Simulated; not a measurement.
The calculation's input:

```
crystal:
  lattice:
    - [5.191, 0.0, 0.0]
    - [-2.5955, 4.495537871, 0.0]
    - [0.0, 0.0, 2.908]
  atoms:
    - { symbol: Ta, position: [0.6666666667, 0.3333333333, 0.5] }
    - { symbol: Ta, position: [0.3333333333, 0.6666666667, 0.5] }
    - { symbol: Ta, position: [0.0, 0.0, 0.0] }
    - { symbol: "N", position: [0.0, 0.5, 0.0] }
    - { symbol: "N", position: [0.5, 0.5, 0.0] }
    - { symbol: "N", position: [0.5, 0.0, 0.0] }
hamiltonian:
  xc: pbe
  pseudopotentials: { kind: paw, level: accurate }
kpoints:
  mp_grid: { grid: [6, 6, 9] }
scf:
  occupations: { method: fermi_dirac, width: 0.05 }
output:
  forces: true
  stress: true
  eigenvalues: true
  write_density: true
  write_potential: true
  elf: true
  volumetric_format: npy
```

Launched as:

```sh
dft run input.yaml --threads 2 --pin off --max-ram 5632MiB --backend cpu --events-out ev --progress --plain --runs-dir out
```

Below, planes, directions and counts refer to the conventional cell (a = 5.19 Å, b = 5.19 Å, c = 2.91 Å, α = 90.00°, β = 90.00°, γ = 120.00°).

Space group P6/mmm; computed pressure about 10 GPa in this cell.

Method: Kohn-Sham DFT of a periodic cell, PBE, built-in PAW earlier set.

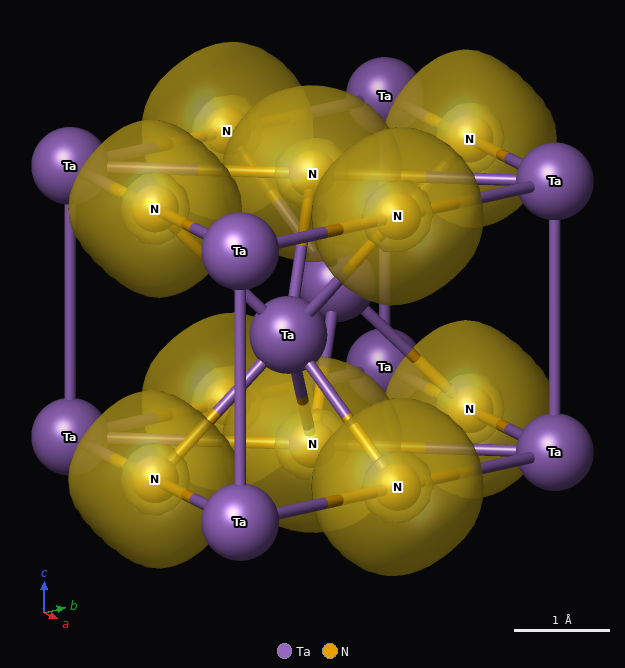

TaN. Isosurface of the electron localisation function at 0.6 (yellow), seen slightly off an axis. Only the valence region is drawn (cores and ρ < 0.01 e/Å³ removed). Sticks mark near contacts.

Core electrons are frozen (PAW), and the valence fields are smoothed inside the atomic spheres.

> Describe the localisation domains.

The ELF exceeds this value in three regions wrapped around N (the valence shell of each), counted in one cell of 6 atoms. Any copies at cell faces, edges or corners count once. Profiles from the grid: Ta–N (2.09 Å): the ELF peaks at about 0.85 in the valence shell of N, 0.6 Å from its nucleus, and drops to about 0.20 between the two atoms: no localised pair shows between them. Ta–Ta (2.91 Å): the ELF is about 0.15 at the midpoint; no localised pair shows between them.

> Does the calculation give a band gap?

It has no gap at the Fermi level in this calculation; for some compounds with open d or f shells that is a failure of the functional, or of the magnetic order tried, and not a property.

Timing: the PBE single point behind this (6 atoms in its input) took 24 s of wall time on 2 threads of Arm Neoverse V1, with a peak memory of 0.69 GiB. The host was shared, so the time is rough. The program was a development build.
